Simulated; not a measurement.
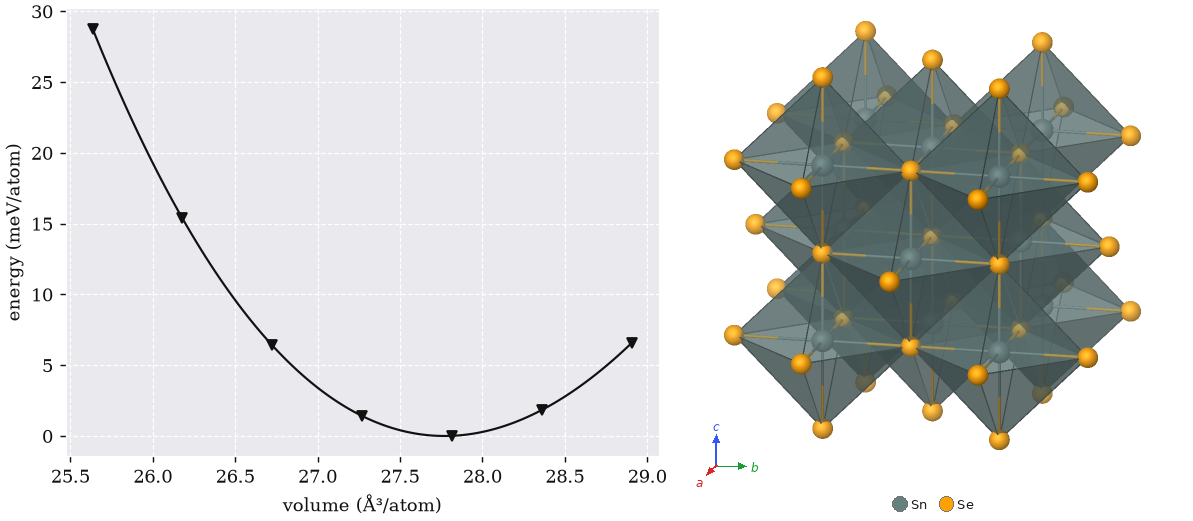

The figure shows the energy against volume for SnSe, space group Fm-3m (No. 225). The conventional cell is drawn beside the plot.

Starting cell:
```cif
data_structure
_symmetry_space_group_name_H-M 'P 1'
_symmetry_Int_Tables_number 1
_cell_length_a 4.2568
_cell_length_b 4.2568
_cell_length_c 4.2568
_cell_angle_alpha 60.000
_cell_angle_beta 60.000
_cell_angle_gamma 60.000
_cell_volume 54.54
loop_
_atom_site_label
_atom_site_type_symbol
_atom_site_fract_x
_atom_site_fract_y
_atom_site_fract_z
_atom_site_occupancy
Sn1 Sn 0.00000 0.00000 0.00000 1
Se1 Se 0.50000 0.50000 0.50000 1
```

Calculation: all-electron LAPW DFT, no spin polarisation; energies at scaled volumes of the given cell, shape and fractions fixed, counted from the fit's minimum, third-order Birch-Murnaghan fit. Level: PBE.

k mesh 8×8×8; occupations Fermi–Dirac; smearing width 0.05 eV; potentials all electron LAPW, scalar relativistic; program settings basis error eV/atom 0.0005.

This calculation gives: equilibrium volume 27.77 Å³/atom and bulk modulus 48.7 GPa.

Now Sn is replaced by Mg on all its sites, which gives MgSe in the same structure. Predict the effect.

The equilibrium volume falls from 27.77 to 20.89 Å³/atom (−25 %) and the bulk modulus rises from 48.7 to 60.6 GPa (+24 %).

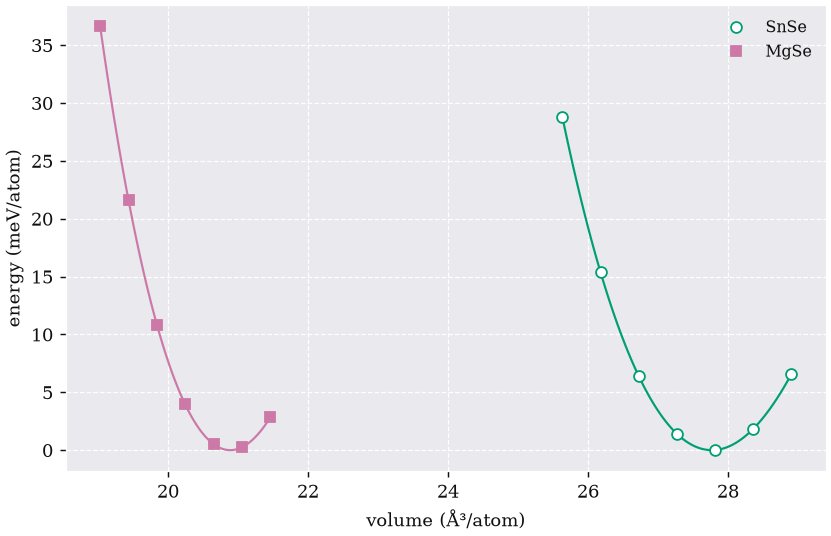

The two results together.

V0 and the bulk modulus come from third-order Birch–Murnaghan fits.

Run times: of two timed runs behind this (PBE equation of state; inputs of 2 atoms), the shorter took 39 s of wall time and the longer 57 s, on one thread of Arm Neoverse V1. The hosts were shared, and the program was a development build.
